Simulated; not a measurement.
```
Mg Se
1.0
     4.22147    0.00000    0.00000
    -2.11073    3.65590    0.00000
     0.00000    0.00000    6.81672
Mg Se
2 2
Cartesian
  2.1108 1.2186 3.3968
  0.0000 2.4373 6.8052
  2.1108 1.2186 5.9761
  0.0000 2.4373 2.5678
```

Space group P6_3mc. The cell comes from a database of computed structures, not from a measurement.

Level of theory: DFT PBEsol, scalar-relativistic, plane waves, PAW.

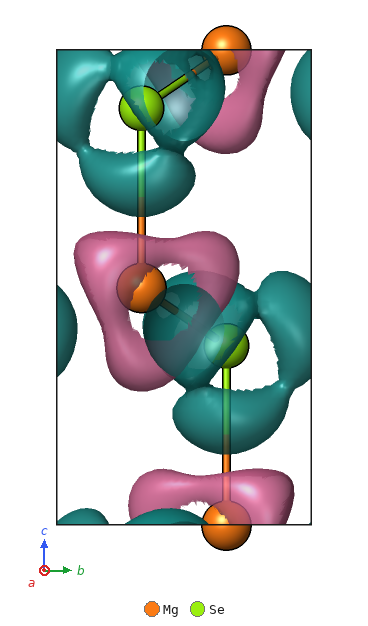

MgSe. Density of the crystal less the sum of free-atom densities: teal surfaces at +0.03 and pink ones at −0.03 e/Å³, in the conventional cell seen along the a axis (the regions close to the nuclei are left out). Cores are masked to 0.9 Å (Mg) and 0.8 Å (Se).

In a PAW calculation such maps are meaningful between the atoms, not at the nuclei.

Where does charge go when the atoms form this crystal?

Answer. Mg–Se (2.57 Å): Δρ is +0.08 e/Å³ at the midpoint.
- Over the whole cell, outside the masked cores, the largest gain, 0.1 e/Å³, lies 1.1 Å from a selenium nucleus and 1.5 Å from a magnesium one, and the largest loss lies at the edge of the masked core of Mg.
- The rearranged charge, half the integral of |Δρ|, is about 0.23 e an atom.
- Bader charges: Mg +1.59 and Se −1.59 e.

The run behind this (4 atoms in its input) took 30 s on one thread of Intel Xeon 6975P-C (Granite Rapids). Command: `dft run input.yaml --threads 1 --pin off --max-ram 2560MiB --backend cpu --events-out ev --progress --plain --runs-dir out`. The host was shared, and the program was a development build.
